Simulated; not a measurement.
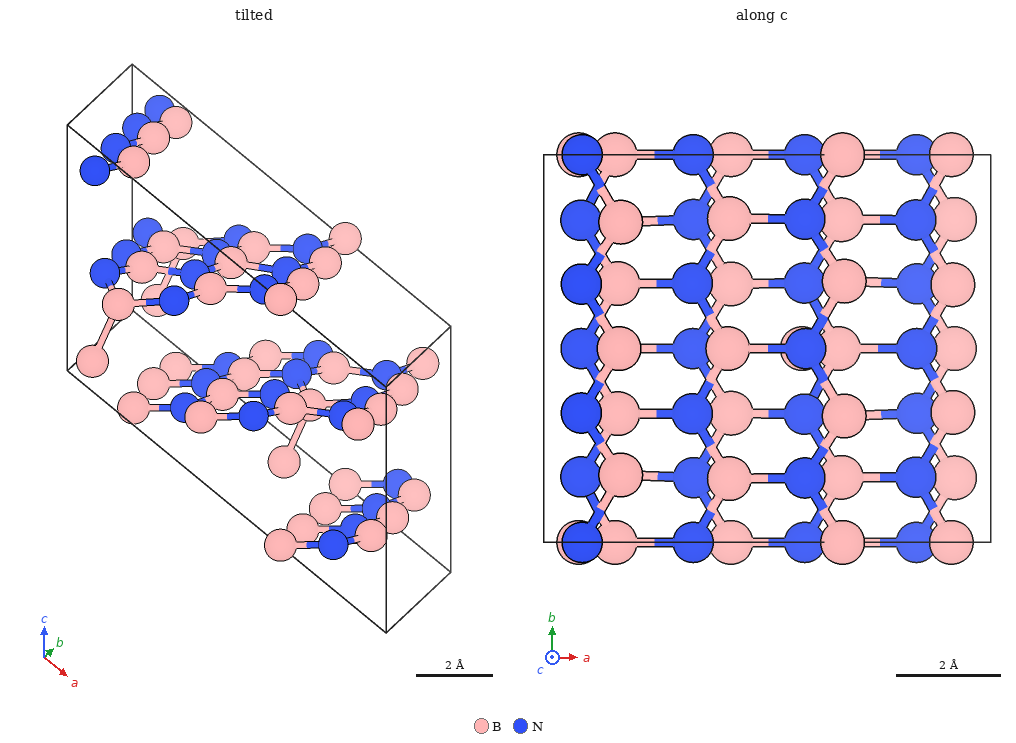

Ball-and-stick drawing of the structure, looking slightly off an axis and along the c axis. Atoms at the boundary of the conventional unit cell (the box) are drawn once for each face, edge or corner they touch. Cell: a = 10.949 Å, b = 7.523 Å, c = 6.679 Å, α = 90.00°, β = 127.59°, γ = 90.00°.

What structure is drawn here?

- The compound is B$_{13}$N$_{12}$.
- Its lattice is base-centred monoclinic, its space group Cm (No. 8).
- The cell has 50 atoms, namely 26 B, 24 N.
- Coordination numbers (contacts within bonding distance): B 2 to 4 (mean 3.0) and N 3 to 4 (mean 3.1).

The structure comes from a structure listed in the Materials Project, repeated into a supercell with a point defect put in. Later steps of the study changed the cell or its atoms. The program was used for an electronic-structure calculation on it.

A run of the PBE+D3(BJ) path search behind this (25 atoms in its input) needed 8.1 min on 4 threads of Intel Xeon 6975P-C (Granite Rapids), with a peak memory of 1.6 GiB. The host was shared, so the time is rough. The program was a development build.
